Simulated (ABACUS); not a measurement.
## Energy of CaGe₂ along an even scaling of the cell

System: CaGe₂ (3 atoms in the cell).
Method: Kohn-Sham DFT of a periodic cell, PBE, PseudoDojo NC SR 0.4.1 PBE standard, no spin polarisation (ABACUS 3.10.1).

The 7 runs differ only in the geometry, by an even scaling of the cell at fixed fractional positions. The structure derives from a Materials Project entry.

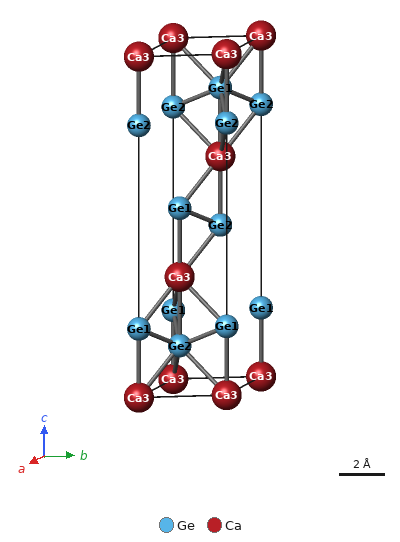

Figure 1. The structure of run 4 (ball-and-stick view of the cell 3 times as large as that of the calculation, set on its symmetry axes, seen slightly off an axis; atoms are numbered from 1 in the order of the input).

### Input file of run 4
```
INPUT_PARAMETERS
suffix              CaGe2
calculation         scf
basis_type          lcao
pseudo_dir          ./
orbital_dir         ./
symmetry            1
dft_functional      pbe
ecutwfc             100
pseudo_rcut         10
nspin               1
nbands              23
ks_solver           genelpa
smearing_method     fd
smearing_sigma      0.00367493
scf_thr             1e-07
scf_nmax            100
mixing_type         broyden
mixing_beta         0.7
cal_force           1
cal_stress          1
out_mul             1
out_chg             1
out_pot             2
out_elf             1
```

### File STRU of run 4
```
ATOMIC_SPECIES
Ge 72.6300 Ge.upf
Ca 40.0780 Ca.upf

NUMERICAL_ORBITAL
Ge_confined-atom_7au_2s2p2d.orb
Ca_confined-atom_9au_3s2p2d.orb

LATTICE_CONSTANT
1.8897261246

LATTICE_VECTORS
1.9876862757 1.1475912063 5.2476105900
-1.9876862757 1.1475912063 5.2476105900
0.0000000000 -2.2951824126 5.2476105900

ATOMIC_POSITIONS
Direct

Ge
0.0
2
0.2014760000 0.2014760000 0.2014760000 1 1 1
0.7985240000 0.7985240000 0.7985240000 1 1 1

Ca
0.0
1
0.0000000000 0.0000000000 0.0000000000 1 1 1
```

### File KPT of run 4
```
K_POINTS
0
Gamma
8 8 8 0 0 0
```

Command:
```bash
OMP_NUM_THREADS=1 mpirun -np 4 abacus > log
```

Lattice vectors (Å) and fractional positions of run 4:
```
   1.987686    1.147591    5.247611
  -1.987686    1.147591    5.247611
   0.000000   -2.295182    5.247611
Ge  0.201476  0.201476  0.201476
Ge  0.798524  0.798524  0.798524
Ca  0.000000  0.000000  0.000000
```

Run 3 differs from it as follows:
```diff
-out_chg             1
-out_pot             2
-out_elf             1
-1.9876862757 1.1475912063 5.2476105900
--1.9876862757 1.1475912063 5.2476105900
-0.0000000000 -2.2951824126 5.2476105900
+1.9743456974 1.1398890198 5.2123906658
+-1.9743456974 1.1398890198 5.2123906658
+0.0000000000 -2.2797780396 5.2123906658
```

### Results, with one run withheld

```csv
run,volume per atom (Å³),"free energy per atom, from the lowest run given (meV)",pressure (GPa)
1,22.504,40.47,6.22
2,22.983,24.31,4.63
3,23.461,?,?
4,23.940,4.96,1.93
5,24.419,0.93,0.81
6,24.898,0.00,−0.19
7,25.377,1.97,−1.10
```

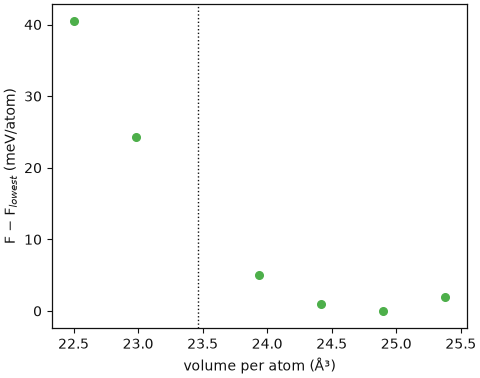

Figure 2. Free energy per atom of the runs given; the dotted line marks run 3.

Fit the runs given and predict run 3.

A cubic polynomial in V^(−2/3) (the Birch–Murnaghan form), fitted to the 6 runs given, misses them by at most 0.03 meV per atom. With x = V^(−2/3) − 0.12024 Å⁻², it reads F = 4.4639 + 3421 x + 6.5473e+05 x² + 2.4422e+06 x³ (meV per atom). At run 3 it gives 12.65 meV per atom, and the run itself gives 12.62. The slope of the fit gives a pressure −dF/dV of 3.21 GPa there, and the run prints 3.21 GPa. The fit has its minimum at 24.800 Å³ per atom, where V d²F/dV² gives 50.4 GPa. Cell shape and fractional positions are held, so this is the stiffness under even scaling; the relaxed bulk modulus wasn't computed.

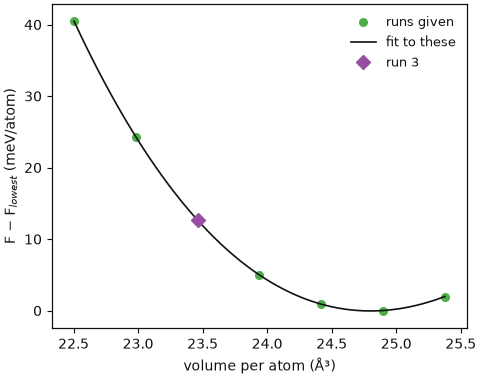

Figure 3. The fit and the withheld run.

### Some lines of the output (run 3)
```
[...]
 E_Fermi        0.7068602257         9.6173267596
 E_Fermi        0.7111201385         9.6752858467
 E_Fermi        0.7147651407         9.7248786455
 E_Fermi        0.7153503477         9.7328407956
 E_Fermi        0.7155277130         9.7352539737
 E_Fermi        0.7155607032         9.7357028278
 E_Fermi        0.7155665189         9.7357819550
 E_Fermi        0.7155670087         9.7357886193
 E_KS(sigma->0) -434.7968892090      -5915.7151659176
 E_Fermi        0.7155669817         9.7357882518
 final etot is -5915.7173774 eV
 EFERMI = 9.7357882518 eV
 TOTAL-PRESSURE: 32.106838 KBAR
 !FINAL_ETOT_IS -5915.7173774246575704 eV
```

Notes: Points of doubt noted for this run: home made orbitals.

Wall-clock times with 3 atoms in the input: PBE equation of state (6 runs), 14 to 16 s each; PBE single point, 17 s. They ran on 4 MPI ranks of AMD EPYC 7B13 (Zen 3). This isn't a like-for-like benchmark. The hosts were shared with other jobs.
